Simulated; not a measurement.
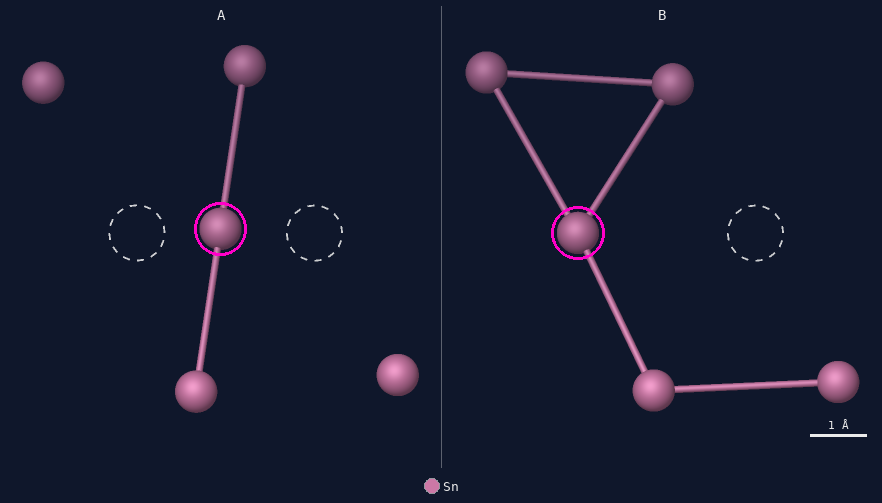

A vacancy jump of tin in Sn (I4/mmm phase), in a neutral cell with 19 atoms, whose images lie 9.1 Å apart. One frame is the relaxed vacancy; in the other the neighbouring Sn atom (ringed) was set half-way along its jump of 3.38 Å and all atoms were relaxed in the symmetry of that start. Dashed circles mark empty sites. Style: ball-and-stick. Shown: the slice 3.8 Å thick through the jump, out to 4.5 Å from its middle, across the jump.

Level of theory: DFT PBE, scalar-relativistic, plane waves, PAW. Set-up: plane-wave cutoff 420 eV; k-point mesh 4 × 4 × 4; occupations gaussian; smearing width 0.1 eV; no spin polarisation; atoms relaxed in a fixed cell; force threshold 0.02 eV/Å.

Question: Which frame is the half-way one, and how far apart are the two in energy?

Answer: Frame A is the half-way start after relaxation. It lies 0.26 eV above the relaxed vacancy. The atom stays half-way, on the straight line. The symmetry of the start was kept and can hold it there, so for a path with one hump at the middle this is the barrier or an upper bound to it. There it has 6 Sn as nearest neighbours, the closest at 3.14 Å. Both cells are metallic on the mesh.

Time and hardware: of two of the runs behind this (PBE relaxation; inputs of 19 atoms), the shorter took 3.8 min of wall time and the longer 9.2 min, on 4 threads of AMD EPYC 7R43 (Zen 3). Launch command: `dft run input.yaml --threads 4 --pin off --max-ram 9216MiB --backend cpu --events-out ev --progress --plain --runs-dir out`. The hosts were shared, and the program was a development build.
